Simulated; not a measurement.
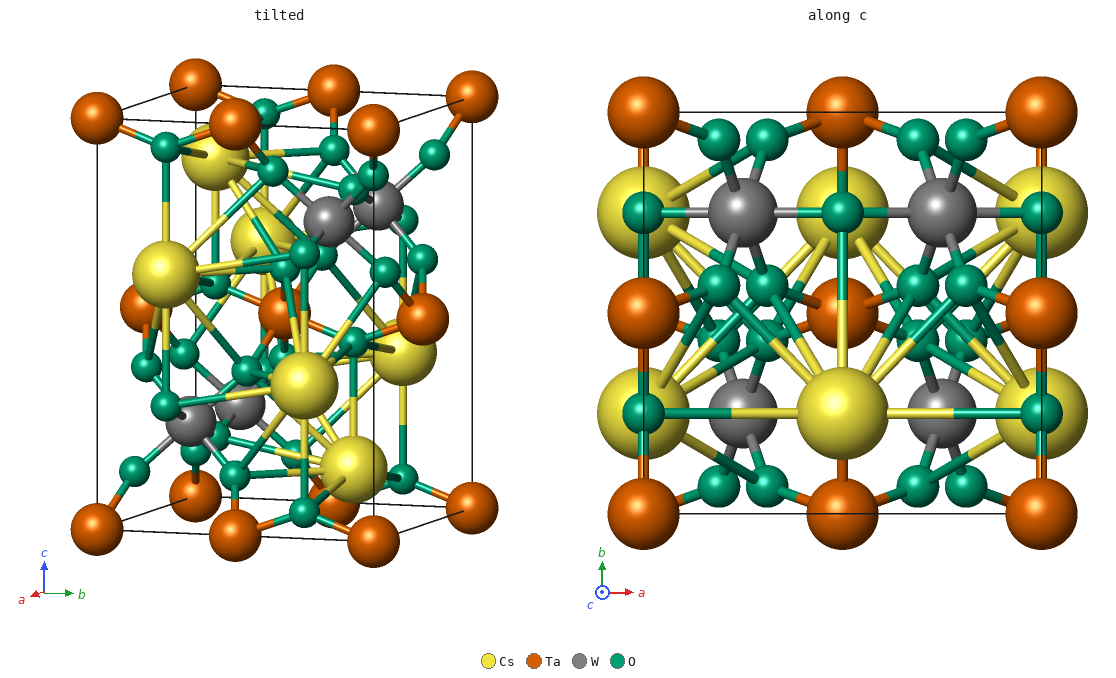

An orthographic ball-and-stick view of the structure, slightly off an axis and along the c axis. The outline marks the conventional unit cell.

CsTaWO$_{6}$, space group Imma (No. 74), a = 7.310 Å, b = 7.375 Å, c = 10.402 Å, α = 90.00°, β = 90.00°, γ = 90.00°. Its origin is a structure listed in the Materials Project. Earlier steps of the study may have refined or changed the cell and positions. A calculation with the program used it as input.

This one geometry was computed with an electronic-structure code (DFT, plane waves, PAW) at five levels of theory: PBE0, r2SCAN, PBE with spin-orbit coupling, HSE06 and PBE. It was relaxed beforehand with r2SCAN.

Which level gives the highest pressure at this volume, and what does that say about its equilibrium volume?

Answer. Highest: PBE with spin-orbit coupling (4.3 GPa) and PBE (4.5 GPa), which points to the largest equilibrium volume. Lowest, with the smallest volume: PBE0 (-1.2 GPa) and HSE06 (-1.2 GPa). Levels within 0.5 GPa of each other can't be told apart.

How does the band gap change with the level of theory?

Answer. PBE with spin-orbit coupling: a gap of 2.85 eV, indirect; PBE: a gap of 2.96 eV, indirect; r2SCAN: a gap of 3.26 eV, indirect; HSE06: a gap of 4.22 eV, indirect; PBE0: a gap of 4.98 eV, indirect.

Collect the results in a table.

Answer.
| level | cutoff (eV) | k-mesh of the run's cell | gap (eV) | pressure (GPa) |
| --- | --- | --- | --- | --- |
| PBE0 | 420 | 4×4×4 | 4.98 | -1.2 |
| r2SCAN | 500 | 6×6×6 | 3.26 | 0.0 |
| PBE with spin-orbit coupling | 420 | 6×6×6 | 2.85 | 4.3 |
| HSE06 | 420 | 4×4×4 | 4.22 | -1.2 |
| PBE | 420 | 6×6×6 | 2.96 | 4.5 |

Gaps are taken on the k-mesh, the band path or extra points of each run.

Run times: 5 timed runs behind this (inputs of 18 atoms) needed 23 s to 3.8 min of wall time each (median 29 s), on one NVIDIA H100 GPU, with 4 threads of AMD EPYC 7R13 (Zen 3). Among them: PBE band structure, 23 s; r2SCAN single point, 24 s; HSE06 single point, 3.3 min; PBE0 single point, 3.8 min. Each time covers all that its run computed. The hosts were shared, so the times are rough. The program was a development build.
